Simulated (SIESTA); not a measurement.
**SnSe: 7 runs along one coordinate**

System: SnSe (2 atoms in the cell).
Method: Kohn-Sham DFT of a periodic cell, PBE, PseudoDojo 0.4 standard, converted to PSML, no spin polarisation (SIESTA 5.4.2).

The 7 runs differ only in the geometry, by an even scaling of the cell at fixed fractional positions. The structure derives from an entry of the Crystallography Open Database.

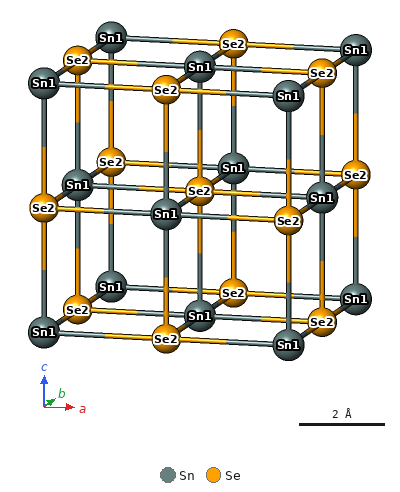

Figure 1. The structure of run 4 (ball-and-stick view of the cell 4 times as large as that of the calculation, set on its symmetry axes, seen slightly off an axis; atoms are numbered from 1 in the order of the input).

### Input of run 4
```
SystemName                      SnSe
SystemLabel                     SnSe
NumberOfSpecies                 2
NumberOfAtoms                   2
%block ChemicalSpeciesLabel
  1  50 Sn
  2  34 Se
%endblock ChemicalSpeciesLabel

LatticeConstant                 1.0 Ang
%block LatticeVectors
     0.0000000000     3.0100000000     3.0100000000
     3.0100000000     0.0000000000     3.0100000000
     3.0100000000     3.0100000000     0.0000000000
%endblock LatticeVectors
AtomicCoordinatesFormat         Fractional
%block AtomicCoordinatesAndAtomicSpecies
     0.0000000000     0.0000000000     0.0000000000  1  Sn
     0.5000000000     0.5000000000     0.5000000000  2  Se
%endblock AtomicCoordinatesAndAtomicSpecies

%block kgrid.MonkhorstPack
    8   0   0  0.0
    0   8   0  0.0
    0   0   8  0.0
%endblock kgrid.MonkhorstPack
XC.Functional                   GGA
XC.Authors                      PBE
PAO.BasisSize                   DZP
PAO.EnergyShift                 0.01 Ry
Mesh.Cutoff                     500 Ry
OccupationFunction              FD
ElectronicTemperature           0.05 eV
MaxSCFIterations                120
SCF.MustConverge                false
SCF.Mixer.Method                Pulay
SCF.Mixer.Weight                0.25
SCF.Mixer.History               8
SCF.DM.Tolerance                5.0e-05
SCF.H.Tolerance                 1.0e-03 eV
WriteForces                     true
Charge.Mulliken                 end
```

Command:
```bash
siesta < SnSe.fdf > SnSe.out 2>&1
```

Run 3 differs from it as follows:
```diff
-     0.0000000000     3.0100000000     3.0100000000
-     3.0100000000     0.0000000000     3.0100000000
-     3.0100000000     3.0100000000     0.0000000000
+     0.0000000000     2.9897980490     2.9897980490
+     2.9897980490     0.0000000000     2.9897980490
+     2.9897980490     2.9897980490     0.0000000000
```

### Results, with one run withheld

| run | volume per atom (Å³) | free energy per atom, from the lowest run given (meV) | pressure (GPa) | gap on the mesh (eV) |
| --- | --- | --- | --- | --- |
| 1 | 25.635 | 47.14 | 5.82 | 0.66 |
| 2 | 26.180 | 29.64 | 4.47 | 0.57 |
| 3 | 26.725 | ? | ? | ? |
| 4 | 27.271 | 7.66 | 2.07 | 0.40 |
| 5 | 27.816 | 2.19 | 1.17 | 0.33 |
| 6 | 28.362 | 0.00 | 0.17 | 0.26 |
| 7 | 28.907 | 0.91 | −0.72 | 0.19 |

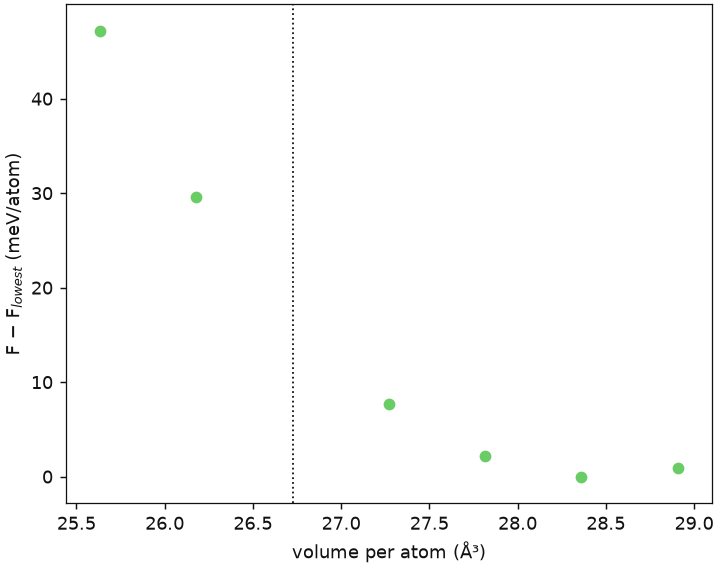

Figure 2. Free energy per atom of the runs given; the dotted line marks run 3.

Estimate the energy of run 3 from the others.

A cubic polynomial in V^(−2/3) (the Birch–Murnaghan form), fitted to the 6 runs given, misses them by at most 0.05 meV per atom. With x = V^(−2/3) − 0.11024 Å⁻², it reads F = 6.9687 + 4661.9 x + 7.7966e+05 x² + 3.76e+05 x³ (meV per atom). At run 3 it gives 16.66 meV per atom, and the run itself gives 16.60. The slope of the fit gives a pressure −dF/dV of 3.22 GPa there, and the run prints 3.24 GPa. The fit has its minimum at 28.474 Å³ per atom, where V d²F/dV² gives 44.7 GPa: the bulk modulus at this level, since symmetry fixes the shape and the positions. The gap on the mesh goes, without turning, from 0.66 eV in run 1 to 0.19 eV in run 7; run 3 has 0.48 eV. These are gaps of this functional on this mesh, which can miss the band edges; they aren't the measured gap.

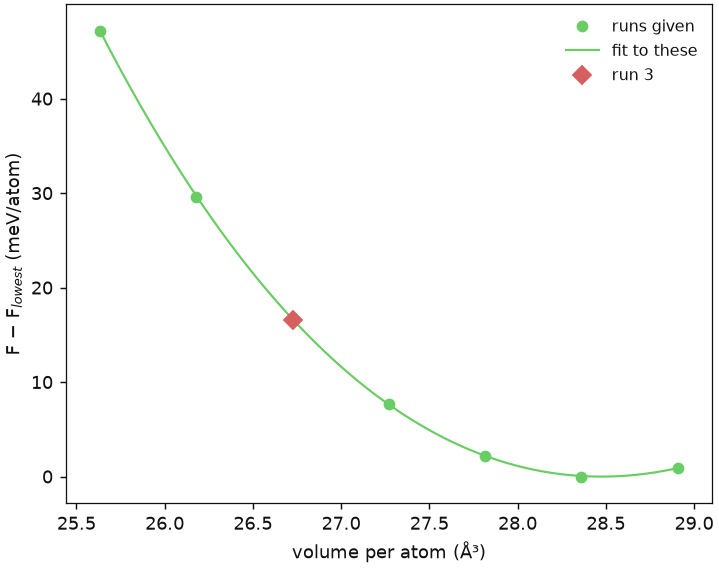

Figure 3. The fit and the withheld run.

### Some lines of the output (run 3)
```
[...]
outcell: Cell volume (Ang**3)        :     53.4510
stepf: Fermi-Dirac step function
siesta: Etot    =     -5441.905558
siesta: FreeEng =     -5441.905599
        iscf     Eharris(eV)        E_KS(eV)     FreeEng(eV)     dDmax    Ef(eV) dHmax(eV)
siesta: E_KS(eV) =            -5442.1032
siesta: E_KS - E_eggbox =     -5442.1032
siesta: Etot    =     -5442.103223
siesta: FreeEng =     -5442.103302
siesta:         Fermi =      -3.059705
siesta: Cell volume =         53.450966 Ang**3
    Orbital volume contribution        =           1.462280 eV
```

Notes: With a small basis of atomic orbitals these values can differ much from converged plane-wave results.

Time and hardware: 7 timed runs behind this (PBE single point; inputs of 2 atoms) took 13 to 15 s of wall time each (median 15 s), on one thread of Arm Neoverse V2. Launch command of the longest: `siesta SnSe.fdf > SnSe.out 2>&1`. The hosts were shared, so the times are rough.
